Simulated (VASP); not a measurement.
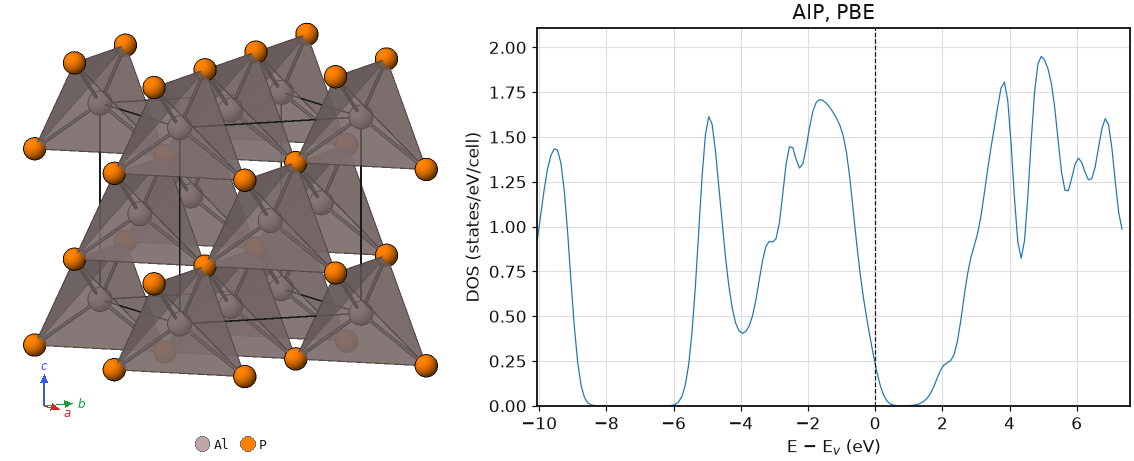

Density of states, beside the structure. Energies are counted from the top of the valence band. The DOS curve is built from the levels of the k mesh with Gaussians 0.55 eV wide, which also blur the band edges; ripples of that width can come from the mesh.

System: zincblende AlP, space group F-43m (No. 216), 2 atoms in the primitive cell.

```cif
data_structure
_symmetry_space_group_name_H-M 'F-43m'
_symmetry_Int_Tables_number 216
_cell_length_a 5.4714
_cell_length_b 5.4714
_cell_length_c 5.4714
_cell_angle_alpha 90.000
_cell_angle_beta 90.000
_cell_angle_gamma 90.000
_cell_volume 163.79
loop_
_atom_site_label
_atom_site_type_symbol
_atom_site_symmetry_multiplicity
_atom_site_Wyckoff_symbol
_atom_site_fract_x
_atom_site_fract_y
_atom_site_fract_z
_atom_site_occupancy
Al1 Al 4 a 0.00000 0.00000 0.00000 1
P1 P 4 d 0.25000 0.25000 0.75000 1
```

VASP 6.6.1; PBE, VASP PAW PBE potentials, release 64 (Al, P), no spin polarisation, no spin-orbit coupling, 8×8×8 k mesh, 520 eV cutoff, Gaussian smearing of 0.03 eV.

### Is there a gap at the Fermi level, and how wide?

There is a gap; over the k points computed it is 1.59 eV (indirect; the smallest direct gap on the k mesh is 3.25 eV).

LDA, GGA and most meta-GGA functionals understate gaps. The cell was derived from a database entry in an earlier step, so it needn't be the measured one.

The PBE band structure behind this (2 atoms in its input) took 26 s on one MPI rank of Intel Xeon 6975P-C (Granite Rapids). Command: `mpirun -np 1 vasp_std > vasp.out`. The host was shared with other jobs, which can slow a run.
